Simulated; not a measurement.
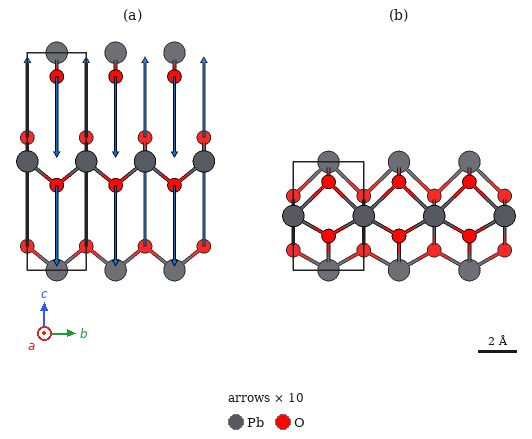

The structure of solid PbO2 (a generated structure, set up in P4_2/nmc) (coarse preliminary run) before (left) and after (right) a relaxation, at one scale. The blue arrows give the displacements (the part carried along by the change of the cell is left out), magnified 10 times.

A ball-and-stick model of the cell of the calculation, repeated 1 × 3 × 1 with one cell outlined, seen along the a axis.

Case: Ge → Pb, S → O on all its sites, cell and atoms relaxed.

Level of theory: DFT PBE, scalar-relativistic, plane waves, PAW.

Input
```yaml
crystal:
  lattice:
    - [3.1500088243, 0.0, 0.0]
    - [0.0, 3.1500088243, 0.0]
    - [0.0, 0.0, 11.6350338132]
  atoms:
    - { symbol: Pb, position: [0.0, 0.0, 0.5] }
    - { symbol: Pb, position: [0.5, 0.5, 0.0] }
    - { symbol: O, position: [0.0, 0.5, 0.8903888694] }
    - { symbol: O, position: [0.0, 0.5, 0.3903888694] }
    - { symbol: O, position: [0.5, 0.0, 0.6096111306] }
    - { symbol: O, position: [0.5, 0.0, 0.1096111306] }
basis:
  ecutwfc: 420
kpoints:
  mp_grid: { grid: [6, 6, 2] }
hamiltonian:
  xc: pbe
scf:
  occupations: { method: gaussian, width: 0.1 }
output:
  forces: true
  stress: true
  eigenvalues: true
relax:
  adjacent_minimum: "off"
  f_tol: 0.05
  max_steps: 60
  cell: { stress_tol: 0.5 }
```

Launched with:
```bash
dft run input.yaml --threads 1 --pin off --max-ram 2560MiB --backend cpu --events-out ev --progress --plain --runs-dir out
```

Describe what moved and what it gained.

Answer. The energy falls by 518 meV per atom in 16 accepted moves (20 points after the start). The largest force component goes from 1 to 0.0087 eV/Å. The pressure goes from 15.86 to 0.19 GPa. The line search rejected the trial steps at points 13, 14 of the run, counted from 0. At 2 points the geometry stayed and the basis and grid were re-selected for the new cell (energy shift of 60.3 meV per atom at most each time). The largest moves relative to the cell, 0.44 Å, are those of O3, O4, O5 and O6. O6 goes along +c. Pb stays in place. The volume changes by −28.7 %, with a = b 3.150 → 3.770 Å (+19.7 %), c 11.635 → 5.792 Å (−50.2 %). Among the contacts that change: Pb1–O3 4.808 → 2.624 Å, Pb1–O4 2.027 → 2.168 Å. Bond angles that change, for instance: O3–Pb2–O3 102.0° → 120.8°, Pb2–O6–Pb2 102.0° → 120.8°, O3–Pb2–O6 113.3° → 104.1°. The space group stays P4_2/nmc (No. 137). The run took 3.1 min on 1 thread of Arm Neoverse N1, with other jobs on the host, peak memory 0.38 GiB.
